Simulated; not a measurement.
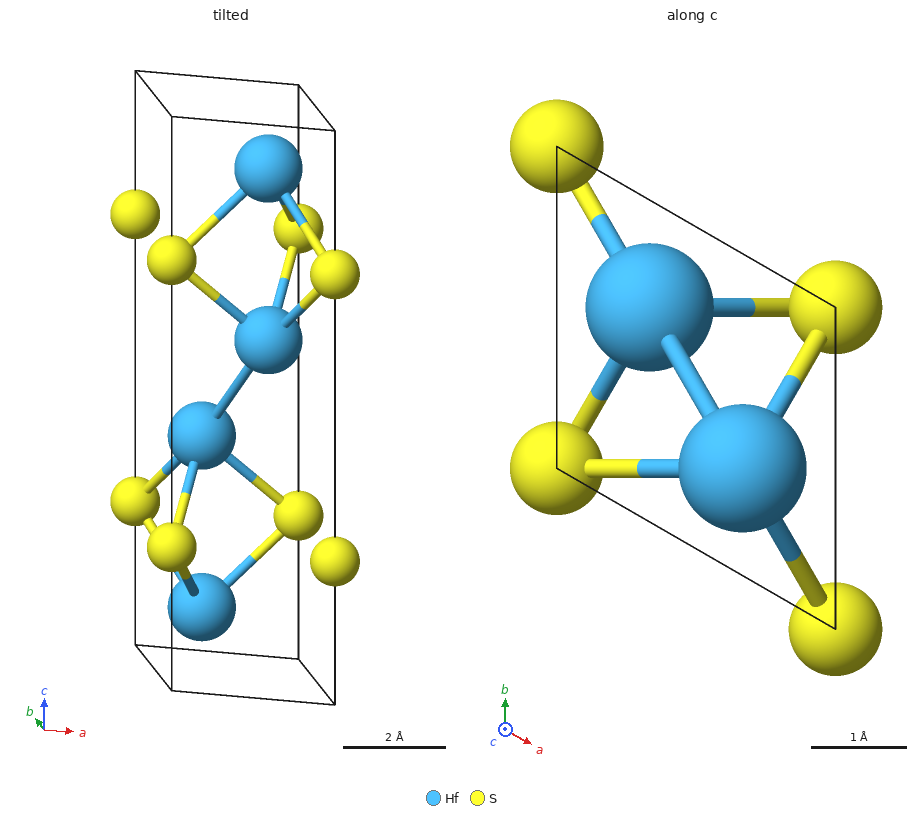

A ball-and-stick rendering, viewed slightly off an axis and along the c axis. Thin lines show the conventional unit cell, with boundary atoms drawn in all their periodic places.

Hf$_{2}$S, space group P6_3/mmc (No. 194), a = 3.388 Å, b = 3.388 Å, c = 11.805 Å, α = 90.00°, β = 90.00°, γ = 120.00°. Starting structure: a structure listed in the Materials Project. Earlier steps of the study may have refined or changed the cell and positions. A calculation with the program used it as input.

This one geometry was computed with an electronic-structure code (DFT, plane waves, PAW) at three levels of theory: r2SCAN, LDA and PBE.

Question: Which level gives the highest pressure at this volume, and what does that say about its equilibrium volume?

Answer: Highest: PBE (0.0 GPa), which points to the largest equilibrium volume. Lowest, with the smallest volume: LDA (-8.3 GPa). Levels within 0.5 GPa of each other can't be told apart.

Question: How does the band gap change with the level of theory?

Answer: All levels give a metal.

Question: Collect the results in a table.

Answer:
| level | cutoff (eV) | k-mesh of the run's cell | gap (eV) | pressure (GPa) |
| --- | --- | --- | --- | --- |
| r2SCAN | 500 | 12×12×4 | metal | -1.4 |
| LDA | 420 | 12×12×4 | metal | -8.3 |
| PBE | 420 | 12×12×4 | metal | 0.0 |

Gaps are taken on the k-mesh or band path of each run.

Wall times with 6 atoms in the input: LDA single point, 3 min; PBE single point, 3.2 min; r2SCAN single point, 5.2 min. They ran on one thread of Intel Xeon Platinum 8175M (Skylake/Cascade Lake). Launch command: `dft run input.yaml --threads 1 --pin off --max-ram 2560MiB --backend cpu --events-out ev --progress --plain --runs-dir out`. This isn't a like-for-like benchmark. The hosts were shared, and the program was a development build.
